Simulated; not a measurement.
## Electronic structure of LaGa15As16 (cell with a defect) in real space

Input file:

```
crystal:
  lattice:
    - [5.6578590059, -5.6578590059, 5.6578590059]
    - [-5.6578590059, -5.6578590059, -5.6578590059]
    - [5.6578590059, 5.6578590059, -5.6578590059]
  atoms:
    - { symbol: La, position: [0.25, 0.25, 0.5] }
    - { symbol: Ga, position: [0.5, 0.25, 0.25] }
    - { symbol: Ga, position: [0.5, 0.0, 0.5] }
    - { symbol: Ga, position: [0.75, 0.25, 0.0] }
    - { symbol: Ga, position: [0.75, 0.0, 0.25] }
    - { symbol: Ga, position: [0.75, 0.75, 0.5] }
    - { symbol: Ga, position: [0.0, 0.25, 0.75] }
    - { symbol: Ga, position: [0.0, 1.0, 0.0] }
    - { symbol: Ga, position: [0.0, 0.75, 0.25] }
    - { symbol: Ga, position: [0.0, 0.5, 0.5] }
    - { symbol: Ga, position: [0.25, 0.0, 0.75] }
    - { symbol: Ga, position: [0.25, 0.75, 0.0] }
    - { symbol: Ga, position: [0.25, 0.5, 0.25] }
    - { symbol: Ga, position: [0.5, 0.75, 0.75] }
    - { symbol: Ga, position: [0.5, 0.5, 0.0] }
    - { symbol: Ga, position: [0.75, 0.5, 0.75] }
    - { symbol: As, position: [0.5, 0.5, 0.75] }
    - { symbol: As, position: [0.75, 0.5, 0.5] }
    - { symbol: As, position: [0.75, 0.25, 0.75] }
    - { symbol: As, position: [0.0, 0.5, 0.25] }
    - { symbol: As, position: [0.0, 0.25, 0.5] }
    - { symbol: As, position: [0.0, 0.0, 0.75] }
    - { symbol: As, position: [0.25, 0.5, 0.0] }
    - { symbol: As, position: [0.25, 0.25, 0.25] }
    - { symbol: As, position: [0.25, 0.0, 0.5] }
    - { symbol: As, position: [0.25, 0.75, 0.75] }
    - { symbol: As, position: [0.5, 0.25, 0.0] }
    - { symbol: As, position: [0.5, 0.0, 0.25] }
    - { symbol: As, position: [0.5, 0.75, 0.5] }
    - { symbol: As, position: [0.75, 0.0, 0.0] }
    - { symbol: As, position: [0.75, 0.75, 0.25] }
    - { symbol: As, position: [0.0, 0.75, 0.0] }
  host:
    lattice:
      - [0.0, 2.828929503, 2.828929503]
      - [2.828929503, 0.0, 2.828929503]
      - [2.828929503, 2.828929503, 0.0]
    atoms:
      - { symbol: Ga, position: [0.0, 0.0, 0.0] }
      - { symbol: As, position: [0.25, 0.25, 0.25] }
basis:
  ecutwfc: 420
  xc_grid: 2
kpoints:
  mp_grid: { grid: [2, 2, 2], shift: [0.5, 0.5, 0.5] }
hamiltonian:
  xc: pbesol
scf:
  occupations: { method: gaussian, width: 0.02 }
output:
  forces: true
  stress: false
  eigenvalues: true
  charged_corrections: { defect_position: [0.25, 0.25, 0.5] }
  write_density: true
  write_potential: true
  elf: true
  volumetric_format: npy
relax:
  adjacent_minimum: "off"
  f_tol: 0.03
  max_steps: 40
```

Launched as:

```sh
dft run input.yaml --threads 8 --pin off --max-ram 16384MiB --backend cpu --events-out ev --progress --plain --runs-dir out
```

The fields are those of the run's last geometry, not of the input's.

Theory: DFT PBEsol, scalar-relativistic, plane waves, PAW.

The density is the valence pseudo-density of a PAW calculation; it isn't the true density close to the nuclei.

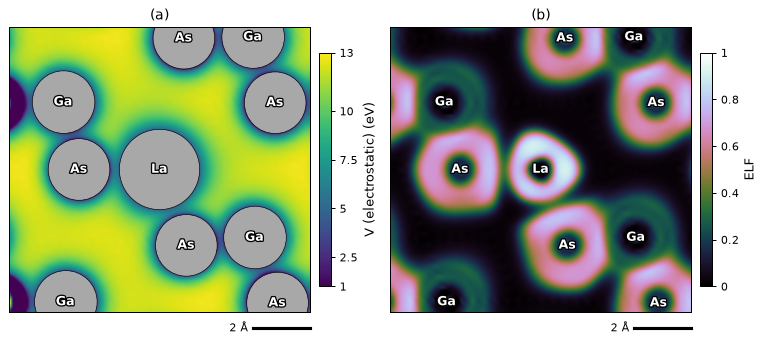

Figure 1. (a) electrostatic potential energy of an electron; (b) ELF on the (001) plane of the calculation cell. Grey discs cover the atomic cores in the potential map.

What does the map show?

Answer. The plane passes through La, Ga and As nuclei.
Ga–As (2.41 Å): the ELF is about 0.70 at the midpoint.
La–As (2.81 Å): the ELF is about 0.45 at the midpoint.
The features right at La lie inside the PAW spheres, where the map follows smoothed inner orbitals and isn't to be read closely.
Outside the cores the potential energy rises away from the atoms and is highest about 2.0 Å from the nearest atoms; its zero is arbitrary.

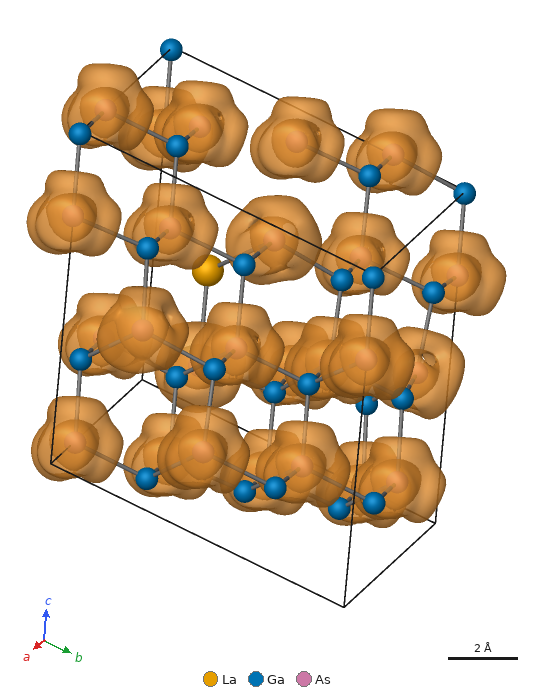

Figure 2. Isosurface of the ELF at 0.6 (orange), seen slightly off an axis. Core shells and regions of very low density are left out. Sticks mark near contacts.

Identify the bonds, lone pairs and shells in this picture.

Answer. The ELF exceeds this value in 16 regions on As in which the atom's valence shell and bonds are merged, counted in one cell of 32 atoms. Regions shared between cells count once.

Metal or insulator at this level of theory?

Answer. It is gapped, with a Kohn–Sham gap of 1.7 eV at the computed k-points (the band edges may lie off the mesh, which would make the gap smaller).

Timing: the PBEsol relaxation behind this (32 atoms in its input) took 63 s (wall time) on 8 threads of Arm Neoverse V1, with a peak memory of 2.3 GiB. The machine was shared, so the time is rough. The program was a development build.
